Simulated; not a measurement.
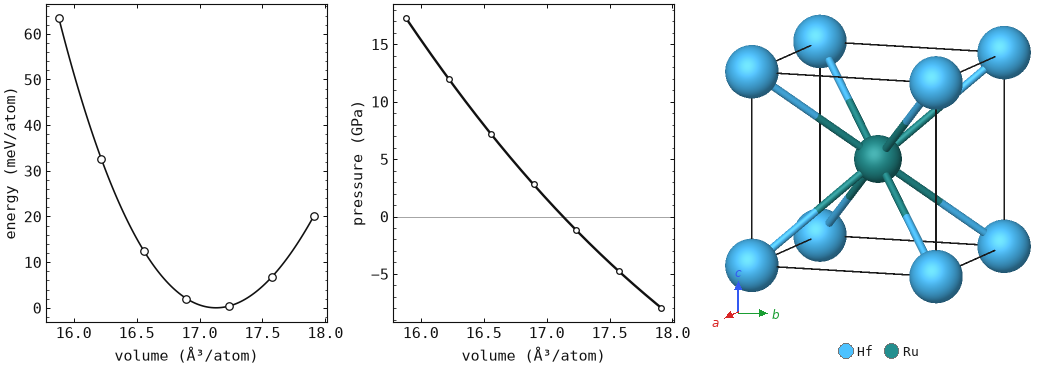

How it was computed, with an electronic-structure code: plane-wave DFT, no spin polarisation; energies at scaled volumes of the given cell, shape and fractions fixed, counted from the fit's minimum, third-order Birch-Murnaghan fit. Level: PBE.

k mesh 8×8×8; occupations Fermi–Dirac; smearing width 0.05 eV; potentials built-in PAW; wave cutoff 420 eV; density cutoff 1680 eV.

Cell as given: a = 3.233 Å, b = 3.233 Å, c = 3.233 Å, α = 90.00°, β = 90.00°, γ = 90.00°; 2 atoms.

Figure. Energy and pressure against volume for HfRu, space group Pm-3m (No. 221). The conventional cell is drawn beside the plot.

A third-order Birch–Murnaghan fit gives V0 = 17.13 Å³/atom, B0 = 197 GPa and B′ = 4.0. The energy is 63.42 meV/atom at volume 15.88 Å³/atom and 20.15 meV/atom at 17.91 Å³/atom; the lowest computed point is at volume 17.23 Å³/atom (0.37 meV/atom), and no other minimum shows. The pressure falls from 17.27 GPa at volume 15.88 Å³/atom to −7.95 GPa at 17.91 Å³/atom, and changes sign near 17.13 Å³/atom.

The PBE equation of state behind this (2 atoms in its input) took 7.9 s of wall time on 2 threads of Arm Neoverse V1. The host was shared with other jobs. The program was a development build.
